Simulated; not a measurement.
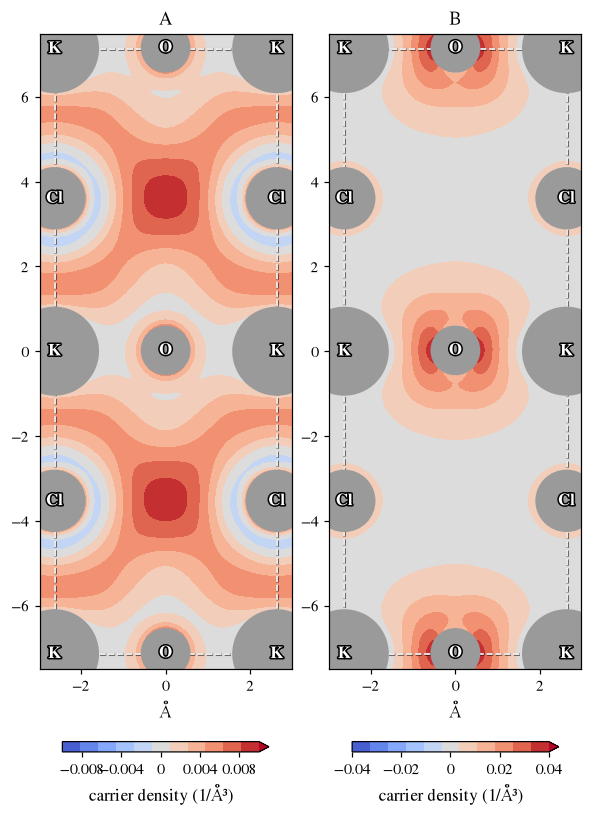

K3ClO, doped once with holes and once with electrons (0.5 e in the calculation's cell of 10 atoms, uniform background, atoms fixed). Each panel shows the carrier's density (positive where it sits) on the (011̄) plane of the conventional cell; grey discs cover the cores. Cores are masked to 1.0 Å (K), 0.7 Å (Cl) and 0.6 Å (O).

Space group Amm2. The cell comes from a database of computed structures, not from a measurement.

Method: DFT PBE, scalar-relativistic, plane waves, PAW.

Q: Which panel shows the hole and which the electron?

A: A is the electron: outside the cores it is densest 1.9 Å from a potassium nucleus; it divides as K about 55 %, Cl about 40 % and O about 10 %. B is the hole: outside the cores it is densest at the edge of the masked core of O; it divides as O about 45 %, K about 45 % and Cl about 10 %. Shares are sums over atomic cells sized by the Bader volumes, which fill 50 % (K), 30 % (Cl) and 15 % (O) of the cell, so only an excess over these marks a preference; they are shares of the net change, screening included, and the band-edge orbitals themselves can be more concentrated.

Run times: 3 timed runs behind this (inputs of 10 atoms) took 60 to 63 s of wall time each, on 2 threads of Arm Neoverse N1. Launch command: `dft run input.yaml --threads 2 --pin off --max-ram 4096MiB --backend cpu --events-out ev --progress --plain --runs-dir out`. The hosts were shared, and the program was a development build.
